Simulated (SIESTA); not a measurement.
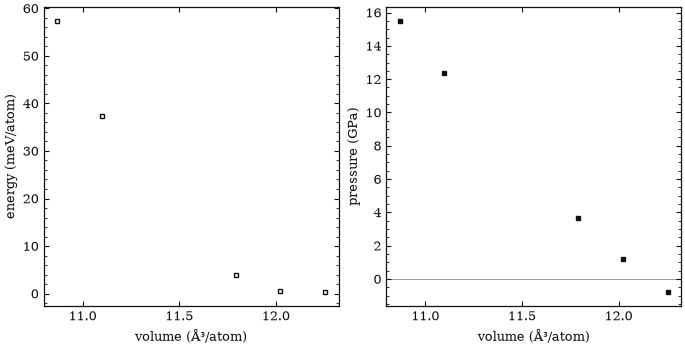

The figure shows the energy and pressure against volume for ZnF₂, space group P4_2/mnm (No. 136).

Cell as given: a = 4.705 Å, b = 4.705 Å, c = 3.134 Å, α = 90.00°, β = 90.00°, γ = 90.00°; 6 atoms.

Method: DFT in numerical atomic orbitals with pseudopotentials, no spin polarisation; energies at scaled volumes of the given cell, shape and fractions fixed, counted from the fit's minimum, third-order Birch-Murnaghan fit (SIESTA 5.4.2). Level: PBE.

```
         setting                                                                     value
          k mesh                                                                     6×6×9
     occupations                                                               Fermi–Dirac
  smearing width                                                                   0.05 eV
      potentials  PseudoDojo 0.4 standard, converted to PSML, two zetas on semicore shells
program settings                                             basis DZP, mesh cutoff 800 Ry
```

The points at volume 11.33 Å³/atom and 11.56 Å³/atom are left out of the plot. What values does the calculation give there?

| volume (Å³/atom) | energy (meV/atom) | pressure (GPa) |
| --- | --- | --- |
| 11.33 | 21.84 | 9.01 |
| 11.56 | 11.07 | 6.10 |

Caveats: mulliken charges mean little with such far-reaching orbitals; short basis over semicore shells; valence orbitals made in semicore potential; the atomic fractions, and in a volume scan the shape, are frozen while scaling, which makes layered, chain and framework solids too stiff.

The PBE equation of state behind this (6 atoms in its input) took 6.2 min of wall time on one thread of Arm Neoverse V1. The host was shared with other jobs.
